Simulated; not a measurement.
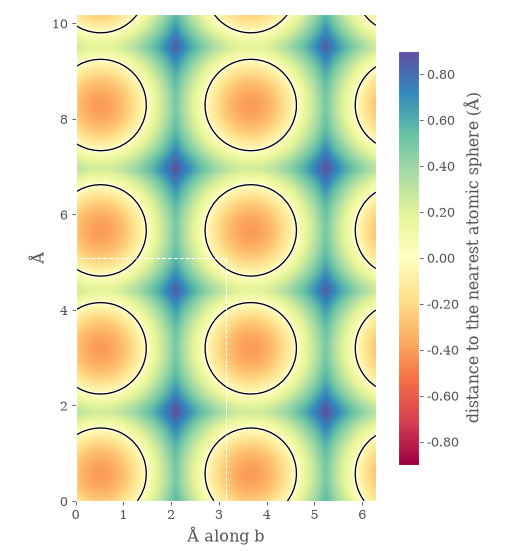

Map of the distance to the nearest atomic sphere in AlGaN$_{2}$ (P3m1, No. 156), computed on the section x = 0.333 (parallel to b and c; the dashed line is one cell). The black line marks the spheres' surfaces; positive values are empty space; unlabelled circles belong to atoms above or below the section.

Atoms are hard spheres with Shannon crystal radii (six-coordinate where tabulated): Al 0.68 Å, Ga 0.76 Å, N 1.32 Å.

The cell is taken from the geometry relaxed with DFT r2SCAN, scalar-relativistic, plane waves, PAW.

```yaml
crystal:
  lattice:
    - [3.14336, 0.00000, 0.00000]
    - [-1.57168, 2.72223, 0.00000]
    - [0.00000, 0.00000, 5.09305]
  atoms:
    - { symbol: Al, position: [0.00000, 0.00000, 0.99931] }
    - { symbol: Ga, position: [0.66667, 0.33333, 0.49730] }
    - { symbol: N, position: [0.66667, 0.33333, 0.11220] }
    - { symbol: N, position: [0.00000, 0.00000, 0.62758] }
```

Q: Where is the largest hole in this section, and how large is it?

A: At 0.333, 0.667, 0.370 (fractional), where the distance reaches 0.92 Å; it is enclosed by 6 N (then 3 Ga) in an octahedral arrangement. It is the largest hole of the crystal.

Q: How much of the crystal lies outside the spheres?

A: About 49 % of the cell's volume, and 64 % of this section's area.

Q: What can pass through?

A: The largest sphere that fits anywhere has a diameter of 1.84 Å; the largest that can travel through the crystal, about 1.0 Å.

Run time: a run of the r2SCAN cell relaxation behind this (4 atoms in its input) took 38 s on one thread of Intel Xeon Platinum 8488C (Sapphire Rapids), with a peak memory of 0.54 GiB. The command was `dft run input.yaml --threads 1 --pin off --max-ram 2560MiB --backend cpu --events-out ev --progress --plain --runs-dir out`. The host was shared, so the time is rough. The program was a development build.
